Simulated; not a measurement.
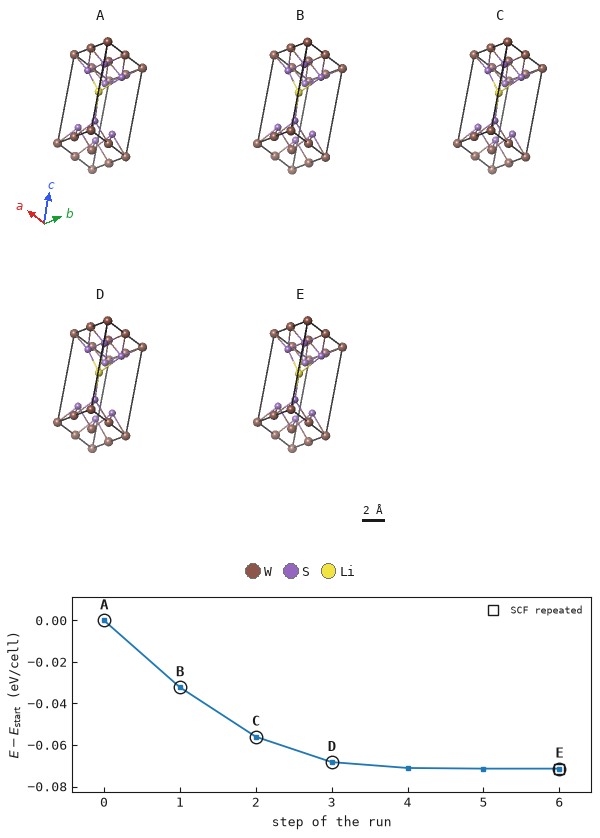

Frames of a relaxation of a defect cell of composition LiW$_{4}$S$_{8}$, marked on the history of the run. Style: ball-and-stick. Shown: the cell of the calculation, reduced to other axes, from a free direction. Lengths and directions refer to the drawn axes.

Case: Li interstitial, charge +0, atoms relaxed.

Level of theory: DFT PBE, scalar-relativistic, plane waves, PAW.

Input file:
```yaml
crystal:
  lattice:
    - [3.187747423, 5.5213404984, 0.0]
    - [6.375494846, 0.0, 0.0]
    - [3.187747423, 1.8404468328, -7.4744429926]
  atoms:
    - { symbol: W, position: [0.0006774473, 0.0006774473, 0.9979676581] }
    - { symbol: W, position: [0.0006774473, 0.5006774473, 0.9979676581] }
    - { symbol: W, position: [0.5006774473, 0.0006774473, 0.9979676581] }
    - { symbol: W, position: [0.5006774473, 0.5006774473, 0.9979676581] }
    - { symbol: S, position: [0.4040743331, 0.4040743331, 0.7877770007] }
    - { symbol: S, position: [0.4040743331, 0.9040743331, 0.7877770007] }
    - { symbol: S, position: [0.9040743331, 0.4040743331, 0.7877770007] }
    - { symbol: S, position: [0.9040743331, 0.9040743331, 0.7877770007] }
    - { symbol: S, position: [0.2639482196, 0.2639482196, 0.2081553412] }
    - { symbol: S, position: [0.2639482196, 0.7639482196, 0.2081553412] }
    - { symbol: S, position: [0.7639482196, 0.2639482196, 0.2081553412] }
    - { symbol: S, position: [0.7639482196, 0.7639482196, 0.2081553412] }
    - { symbol: Li, position: [0.8300741984, 0.8115386777, 0.5002795134], spin: 1.0 }
basis:
  ecutwfc: 420
  xc_grid: 2
kpoints:
  mp_grid: { grid: [3, 3, 3], shift: [0.0, 0.0, 0.0] }
hamiltonian:
  xc: pbe
scf:
  occupations: { method: gaussian, width: 0.02 }
output:
  forces: true
  stress: false
  eigenvalues: true
  populations: true
magnetization:
  spin_polarized: true
relax:
  adjacent_minimum: "off"
  f_tol: 0.02
  max_steps: 60
```

Run as
```bash
dft run input.yaml --threads 4 --pin off --max-ram 10240MiB --backend cpu --events-out ev --progress --plain --runs-dir out
```

Q: What happens along the run?

A: The largest move is that of Li13, 0.26 Å along [−1 1 −2]. Largest moves by element: Li 0.26 Å, S 0.07 Å, W 0.06 Å. The cell doesn't change. Some distances before and after: S11–Li13 2.936 → 2.668 Å, S7–Li13 2.754 → 2.990 Å, S10–Li13 2.871 → 2.662 Å, S6–Li13 2.822 → 2.997 Å. Bond angles that change, for instance: W1–S12–Li13 92.5° → 87.6°, S10–Li13–S12 68.8° → 73.3°, W3–S10–Li13 140.7° → 136.3°. The energy falls by 71.4 meV per cell of the calculation in 5 accepted moves (6 points after the start). The largest force component goes from 0.27 to 0.0077 eV/Å. 1 step only repeated the SCF at the same geometry. The program noted that the starting moments weren't kept. From step 0 to 1: Li13 moves most (0.08 Å), energy −32.2 meV per cell of the calculation. From step 1 to 2: W and Li atoms move most (0.02 Å), energy −23.8 meV per cell of the calculation. From step 2 to 3: Li13 moves most (0.07 Å), energy −12.2 meV per cell of the calculation. From step 3 to 6: Li13 moves most (0.09 Å), energy −3.1 meV per cell of the calculation.

```tsv
step	E − E(0), meV/atom	largest force component, eV/Å	note
0	0.00	0.2686	
1	-2.48	0.2732	
2	-4.31	0.1990	
3	-5.25	0.1184	
4	-5.47	0.0645	
5	-5.49	0.0077	
6	-5.49	0.0077	same geometry, SCF repeated
```

Limits of the set-up: the periodic images lie only 6.4 Å apart, so the values are limited by the cell's size.

Timing: a run of the PBE relaxation behind this (13 atoms in its input) needed 1.9 min of wall time on 4 threads of Arm Neoverse V2, with a peak memory of 0.96 GiB. The host was shared, and the program was a development build.
